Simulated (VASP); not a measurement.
## Run report: CaH2O2, single-point calculation

- system: CaH2O2 (P-3m1, 5 atoms in the cell)
- method: DFT, plane waves, PAW, settings varied from a PBE run (VASP 6.6.1)

The structure derives from an entry of the Crystallography Open Database. The geometry comes from this level: r2scan-rvv10 (a point of a series of strains).

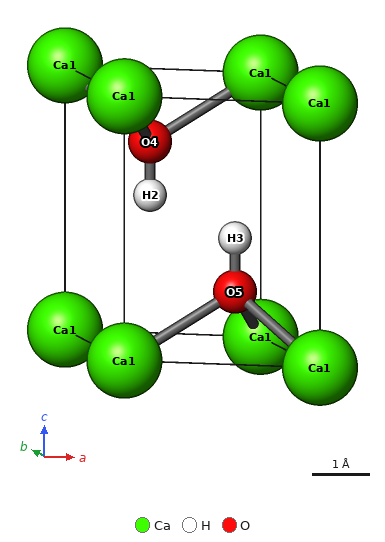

*The structure as given in the input (ball-and-stick view of the cell of the calculation, seen slightly off an axis; atoms are numbered from 1 in the order of the input).*

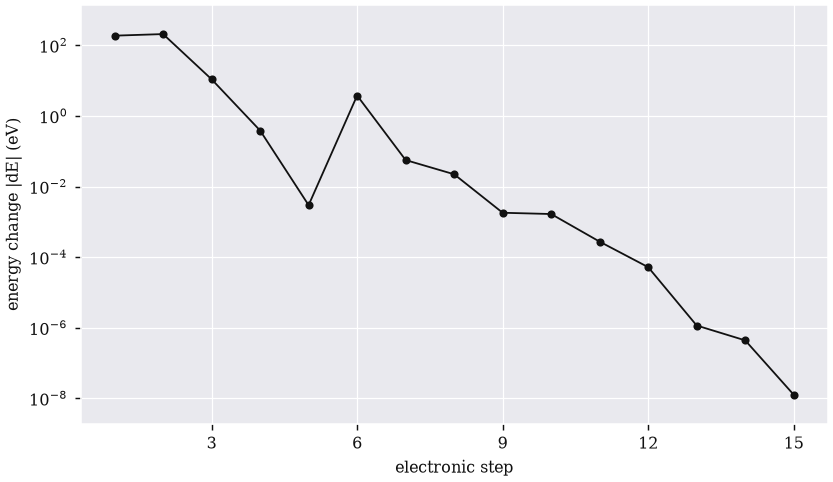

*Convergence of the self-consistent field: energy change |dE| against the electronic step.*

It takes 15 electronic steps. The density is held fixed in the first few steps, and dE rises again when its update begins.

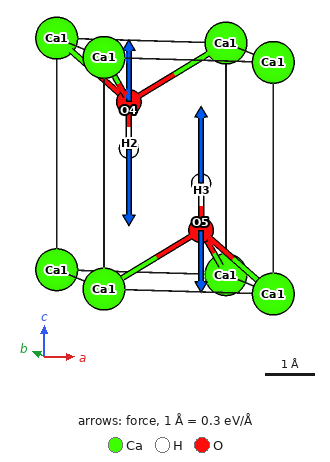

*Forces on the atoms as blue arrows (ball-and-stick view of the cell of the calculation, seen slightly off an axis; atoms are numbered from 1 in the order of the input).*

The largest act on H2, H3 (0.48 eV/Å); O4, O5 (0.39 eV/Å). The geometry is not a stationary point of this energy.

The input that produced these results follows, with the program's output.

**INCAR**
```
ENCUT = 520.000000
SIGMA = 0.020000
EDIFF = 1.00e-07
PREC = Accurate
IBRION = -1
ISIF = 2
ISMEAR = -1
NBANDS = 20
NELM = 120
NSW = 0
LASPH = .TRUE.
LCHARG = .FALSE.
LWAVE = .FALSE.
LREAL = .FALSE.
GGA = PE
```

**KPOINTS**
```
KPOINTS created by Atomic Simulation Environment
0
Gamma
12 12 6
0 0 0
```

**POSCAR**
```
Ca H  O
 1.0000000000000000
     3.5676648940273217    0.0000000000287143   -0.0000000000000000
    -1.7838324470385281    3.0896884304032204   -0.0000000000000000
     0.0000000000000000   -0.0000000000000000    4.7628982078559465
 Ca  H   O
   1   2   2
Cartesian
 -0.0000000000000000  0.0000000000000000 -0.0000000000000000
 -0.0000000000165782  2.0597922869450516  2.6551705430705166
  1.7838324470053710  1.0298961434868830  2.1077276647854295
 -0.0000000000165782  2.0597922869450516  3.6187127896045701
  1.7838324470053710  1.0298961434868830  1.1441854182513758
```

Launch command:
```bash
mpirun -np 1 vasp_std
```

**OSZICAR**
```
N       E                     dE             d eps       ncg     rms          rms(c)
DAV:   1     0.188971384191E+03    0.18897E+03   -0.12752E+04  4000   0.117E+03
DAV:   2    -0.205382548308E+02   -0.20951E+03   -0.20297E+03  4960   0.309E+02
DAV:   3    -0.315181216110E+02   -0.10980E+02   -0.10927E+02  4748   0.741E+01
DAV:   4    -0.319058408775E+02   -0.38772E+00   -0.38715E+00  6596   0.110E+01
DAV:   5    -0.319088209819E+02   -0.29801E-02   -0.29800E-02  4624   0.101E+00    0.119E+01
DAV:   6    -0.281076348280E+02    0.38012E+01   -0.16162E+01  4340   0.251E+01    0.436E+00
DAV:   7    -0.280511522635E+02    0.56483E-01   -0.67029E-01  4780   0.662E+00    0.268E+00
DAV:   8    -0.280288095524E+02    0.22343E-01   -0.17142E-01  5112   0.385E+00    0.491E-01
DAV:   9    -0.280269946364E+02    0.18149E-02   -0.27633E-02  4708   0.142E+00    0.146E-01
DAV:  10    -0.280286651772E+02   -0.16705E-02   -0.30883E-03  4492   0.399E-01    0.417E-02
DAV:  11    -0.280289402380E+02   -0.27506E-03   -0.33032E-04  4628   0.126E-01    0.265E-02
DAV:  12    -0.280289923438E+02   -0.52106E-04   -0.87721E-05  4436   0.569E-02    0.745E-03
DAV:  13    -0.280289935019E+02   -0.11581E-05   -0.44788E-06  5368   0.152E-02    0.196E-03
DAV:  14    -0.280289939416E+02   -0.43961E-06   -0.13163E-06  4368   0.713E-03    0.820E-04
DAV:  15    -0.280289939542E+02   -0.12683E-07   -0.89254E-08  4280   0.214E-03
   1 F= -.28028994E+02 E0= -.28028994E+02  d E =-.328124E-12
```

**Parts of OUTCAR**
```
k-points           NKPTS =    100   k-points in BZ     NKDIM =    100   number of bands    NBANDS=     20

   NELECT =      24.0000    total number of electrons

   dimension x,y,z NGX =    28 NGY =   28 NGZ =   36
   dimension x,y,z NGXF=    56 NGYF=   56 NGZF=   72

  energy-cutoff  :      520.00
  volume of cell :       52.50
      direct lattice vectors                 reciprocal lattice vectors
     3.567664894  0.000000000  0.000000000     0.280295384  0.161828615  0.000000000
    -1.783832447  3.089688430  0.000000000    -0.000000000  0.323657230  0.000000000
     0.000000000  0.000000000  4.762898208     0.000000000  0.000000000  0.209956198

 k-points in reciprocal lattice and weights: KPOINTS created by Atomic Simulation Env
   0.00000000  0.00000000  0.00000000       0.001
   0.08333333 -0.00000000  0.00000000       0.007
   0.16666667  0.00000000  0.00000000       0.007
   0.25000000  0.00000000  0.00000000       0.007
   0.33333333 -0.00000000  0.00000000       0.007
   0.41666667  0.00000000  0.00000000       0.007
   0.50000000  0.00000000  0.00000000       0.003
   0.08333333  0.08333333  0.00000000       0.007
   0.16666667  0.08333333  0.00000000       0.014
   0.25000000  0.08333333  0.00000000       0.014
   0.33333333  0.08333333  0.00000000       0.014
   0.41666667  0.08333333  0.00000000       0.014
   0.16666667  0.16666667  0.00000000       0.007
   0.25000000  0.16666667  0.00000000       0.014
   0.33333333  0.16666667  0.00000000       0.014
   0.41666667  0.16666667  0.00000000       0.007
   0.25000000  0.25000000  0.00000000       0.007
   0.33333333  0.25000000  0.00000000       0.014
   0.33333333  0.33333333  0.00000000       0.002
   0.00000000  0.00000000  0.16666667       0.002
   0.08333333 -0.00000000  0.16666667       0.007
   0.00000000  0.08333333  0.16666667       0.007
   0.16666667  0.00000000  0.16666667       0.007
   0.00000000  0.16666667  0.16666667       0.007
   0.25000000  0.00000000  0.16666667       0.007
   0.00000000  0.25000000  0.16666667       0.007
   0.33333333 -0.00000000  0.16666667       0.007
   0.00000000  0.33333333  0.16666667       0.007
   0.41666667  0.00000000  0.16666667       0.007
  -0.00000000  0.41666667  0.16666667       0.007
   0.50000000  0.00000000  0.16666667       0.007
   0.08333333  0.08333333  0.16666667       0.014
   0.16666667  0.08333333  0.16666667       0.014
  -0.08333333  0.25000000  0.16666667       0.014
   0.25000000  0.08333333  0.16666667       0.014
  -0.08333333  0.33333333  0.16666667       0.014
   0.33333333  0.08333333  0.16666667       0.014
  -0.08333333  0.41666667  0.16666667       0.014
   0.41666667  0.08333333  0.16666667       0.014
  -0.08333333  0.50000000  0.16666667       0.014
   0.16666667  0.16666667  0.16666667       0.014
   0.25000000  0.16666667  0.16666667       0.014
  -0.16666667  0.41666667  0.16666667       0.014
   0.33333333  0.16666667  0.16666667       0.014
  -0.16666667  0.50000000  0.16666667       0.014
   0.41666667  0.16666667  0.16666667       0.014
   0.25000000  0.25000000  0.16666667       0.014
   0.33333333  0.25000000  0.16666667       0.014
  -0.25000000 -0.41666667  0.16666667       0.014
   0.33333333  0.33333333  0.16666667       0.005
   0.00000000  0.00000000  0.33333333       0.002
   0.08333333 -0.00000000  0.33333333       0.007
   0.00000000  0.08333333  0.33333333       0.007
   0.16666667  0.00000000  0.33333333       0.007
   0.00000000  0.16666667  0.33333333       0.007
   0.25000000  0.00000000  0.33333333       0.007
   0.00000000  0.25000000  0.33333333       0.007
   0.33333333 -0.00000000  0.33333333       0.007
   0.00000000  0.33333333  0.33333333       0.007
   0.41666667  0.00000000  0.33333333       0.007
  -0.00000000  0.41666667  0.33333333       0.007
   0.50000000  0.00000000  0.33333333       0.007
   0.08333333  0.08333333  0.33333333       0.014
   0.16666667  0.08333333  0.33333333       0.014
  -0.08333333  0.25000000  0.33333333       0.014
   0.25000000  0.08333333  0.33333333       0.014
  -0.08333333  0.33333333  0.33333333       0.014
   0.33333333  0.08333333  0.33333333       0.014
  -0.08333333  0.41666667  0.33333333       0.014
   0.41666667  0.08333333  0.33333333       0.014
  -0.08333333  0.50000000  0.33333333       0.014
   0.16666667  0.16666667  0.33333333       0.014
   0.25000000  0.16666667  0.33333333       0.014
  -0.16666667  0.41666667  0.33333333       0.014
   0.33333333  0.16666667  0.33333333       0.014
  -0.16666667  0.50000000  0.33333333       0.014
   0.41666667  0.16666667  0.33333333       0.014
   0.25000000  0.25000000  0.33333333       0.014
   0.33333333  0.25000000  0.33333333       0.014
  -0.25000000 -0.41666667  0.33333333       0.014
   0.33333333  0.33333333  0.33333333       0.005
   0.00000000  0.00000000  0.50000000       0.001
   0.08333333 -0.00000000  0.50000000       0.007
   0.16666667  0.00000000  0.50000000       0.007
   0.25000000  0.00000000  0.50000000       0.007
   0.33333333 -0.00000000  0.50000000       0.007
   0.41666667  0.00000000  0.50000000       0.007
   0.50000000  0.00000000  0.50000000       0.003
   0.08333333  0.08333333  0.50000000       0.007
   0.16666667  0.08333333  0.50000000       0.014
   0.25000000  0.08333333  0.50000000       0.014
   0.33333333  0.08333333  0.50000000       0.014
   0.41666667  0.08333333  0.50000000       0.014
   0.16666667  0.16666667  0.50000000       0.007
   0.25000000  0.16666667  0.50000000       0.014
   0.33333333  0.16666667  0.50000000       0.014
   0.41666667  0.16666667  0.50000000       0.007
   0.25000000  0.25000000  0.50000000       0.007
   0.33333333  0.25000000  0.50000000       0.014
   0.33333333  0.33333333  0.50000000       0.002

 E-fermi :   0.3874

 k-point     1 :       0.0000    0.0000    0.0000
  band No.  band energies     occupation
      1     -37.1411      2.00000
      2     -18.7194      2.00000
      3     -18.0435      2.00000
      4     -18.0435      2.00000
      5     -17.5822      2.00000
      6     -16.2621      2.00000
      7      -5.6276      2.00000
      8      -3.5203      2.00000
      9      -1.2727      2.00000
     10      -1.2727      2.00000
     11      -0.0844      2.00000
     12      -0.0844      2.00000
     13       4.2907      0.00000
     14       7.4747      0.00000
     15       7.9161      0.00000
     16       7.9161      0.00000
     17       8.2890      0.00000
     18       9.6757      0.00000
     19       9.6757      0.00000
     20      13.3796      0.00000

 k-point     2 :       0.0833   -0.0000    0.0000
  band No.  band energies     occupation
      1     -37.1383      2.00000
      2     -18.6968      2.00000
      3     -18.1968      2.00000
      4     -18.0492      2.00000
      5     -17.4266      2.00000
      6     -16.2978      2.00000
      7      -5.5703      2.00000
      8      -3.5699      2.00000
      9      -1.2578      2.00000
     10      -1.2525      2.00000
     11      -0.2641      2.00000
     12      -0.1183      2.00000
     13       4.5146      0.00000
     14       7.4158      0.00000
     15       7.5030      0.00000
     16       7.9840      0.00000
     17       8.8214      0.00000
     18       9.7016      0.00000
     19       9.7914      0.00000
     20      13.3975      0.00000

 k-point     3 :       0.1667    0.0000    0.0000
  band No.  band energies     occupation
      1     -37.1305      2.00000
      2     -18.6394      2.00000
      3     -18.4388      2.00000
      4     -18.0650      2.00000
      5     -17.1743      2.00000
      6     -16.3941      2.00000
      7      -5.4113      2.00000
      8      -3.7033      2.00000
      9      -1.2335      2.00000
     10      -1.1960      2.00000
     11      -0.6776      2.00000
     12      -0.2115      2.00000
     13       5.0635      0.00000
     14       6.9829      0.00000
     15       7.4579      0.00000
     16       8.1741      0.00000
     17       9.3294      0.00000
     18       9.7793      0.00000
     19      10.2425      0.00000
     20      13.4170      0.00000

 k-point     4 :       0.2500    0.0000    0.0000
  band No.  band energies     occupation
      1     -37.1199      2.00000
      2     -18.7140      2.00000
      3     -18.4934      2.00000
      4     -18.0865      2.00000
      5     -16.9675      2.00000
      6     -16.5081      2.00000
      7      -5.1848      2.00000
      8      -3.8866      2.00000
      9      -1.3545      2.00000
     10      -1.1129      2.00000
     11      -0.9951      2.00000
     12      -0.3426      2.00000
     13       5.7127      0.00000
     14       6.6450      0.00000
     15       7.4876      0.00000
     16       8.4494      0.00000
     17       9.6646      0.00000
     18       9.9015      0.00000
     19      10.8098      0.00000
     20      13.1139      0.00000

 k-point     5 :       0.3333   -0.0000    0.0000
  band No.  band energies     occupation
      1     -37.1093      2.00000
      2     -18.8890      2.00000
      3     -18.3777      2.00000
      4     -18.1078      2.00000
      5     -16.9214      2.00000
      6     -16.5282      2.00000
      7      -4.9348      2.00000
      8      -4.0867      2.00000
      9      -1.7197      2.00000
     10      -1.0143      2.00000
     11      -0.9981      2.00000
     12      -0.4873      2.00000
     13       6.0771      0.00000
     14       6.6474      0.00000
     15       7.5927      0.00000
     16       8.7502      0.00000
     17       9.8719      0.00000
     18      10.0428      0.00000
     19      11.0022      0.00000
     20      12.8126      0.00000

 [... the levels of 94 k-points are left out ...]

 k-point   100 :       0.3333    0.3333    0.5000
  band No.  band energies     occupation
      1     -37.0930      2.00000
      2     -18.6869      2.00000
      3     -18.6869      2.00000
      4     -18.2122      2.00000
      5     -16.6672      2.00000
      6     -16.6672      2.00000
      7      -4.6038      2.00000
      8      -4.6038      2.00000
      9      -1.1750      2.00000
     10      -1.1750      2.00000
     11      -1.0697      2.00000
     12      -1.0138      2.00000
     13       7.8952      0.00000
     14       7.8952      0.00000
     15       8.2429      0.00000
     16       9.2556      0.00000
     17       9.2556      0.00000
     18       9.5556      0.00000
     19      10.2606      0.00000
     20      10.2606      0.00000

  Total        0.9877556      0.9877556      1.8144692      0.0000000      0.0000000     -0.0000000
  in kB       30.1432476     30.1432476     55.3719927      0.0000000      0.0000000     -0.0000000
  external PRESSURE =      38.5528293 kB  Pullay stress =       0.0000000 kB

 POSITION                                       TOTAL-FORCE (eV/Angst)
 -----------------------------------------------------------------------------------
      0.00000      0.00000      0.00000         0.000000      0.000000      0.000000
     -0.00000      2.05979      2.65517        -0.000000      0.000000     -0.482252
      1.78383      1.02990      2.10773         0.000000      0.000000      0.482252
     -0.00000      2.05979      3.61871         0.000000      0.000000      0.390128
      1.78383      1.02990      1.14419        -0.000000     -0.000000     -0.390128
 -----------------------------------------------------------------------------------
    total drift:                               -0.000000      0.000000     -0.000000

  FREE ENERGIE OF THE ION-ELECTRON SYSTEM (eV)
  ---------------------------------------------------
  free  energy   TOTEN  =       -28.0289939542 eV

  energy  without entropy=      -28.0289939542  energy(sigma->0) =      -28.02899395
```

**Key numbers**

```tsv
quantity	value
outcome	converged
space group (tolerance 0.01 Å)	P-3m1 (164)
electrons treated	24
free energy	−28.0290 eV
Fermi energy	0.387 eV
band gap	4.38 eV
pressure	3.86 GPa
largest force (length of the vector)	0.482 eV/Å
hardware	1 CPU thread, shared host
wall time	96 s
peak memory	0.25 GiB
```

**Notes**

Settings noted for this run: GGA = PE; METAGGA = null.

Hardware: one MPI rank of Intel Xeon Platinum 8488C. The machine was shared with other jobs.
